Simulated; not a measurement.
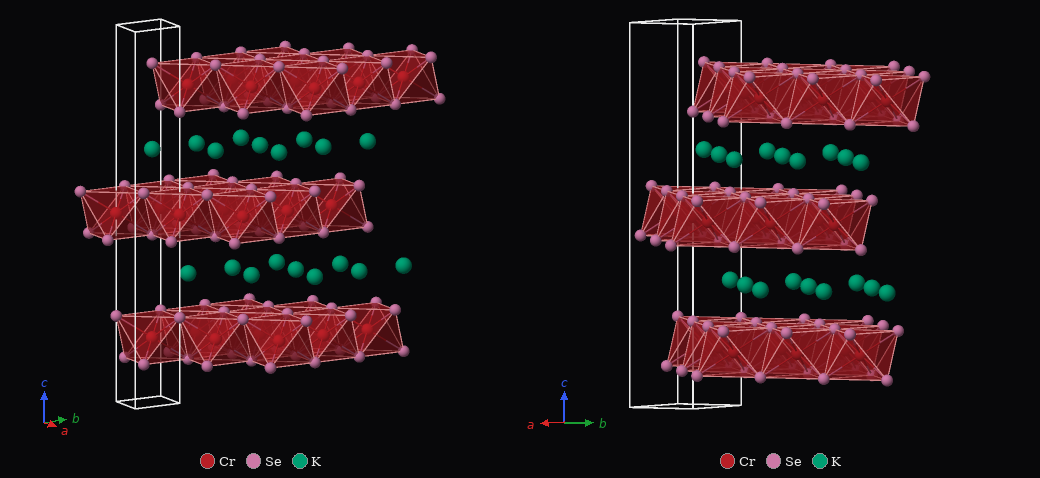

Polyhedra are drawn about Cr (bonds: Cr–Se below 2.9 Å); other atoms are plain spheres. Two views of the same piece.

KCrSe2 (space group R-3m, No. 166). Coordinates: a calculation's input that goes back to an entry of the Crystallography Open Database (an earlier step may have relaxed or displaced it).

Q: What figure surrounds each Cr atom, and what does it share with the other drawn polyhedra?

A: Cr: CrSe6 octahedron, sharing edges with six neighbours.

Q: What is the connectivity of the polyhedra: isolated, groups, chains, layers or framework?

A: They form layers of edge-sharing octahedra parallel to (001). Their corner atoms also have K as close neighbours (those links are not drawn).

Run time: the calculation behind this (4 atoms in its input) lasted 2 s of wall time on one thread (processor not recorded). The program was a development build.
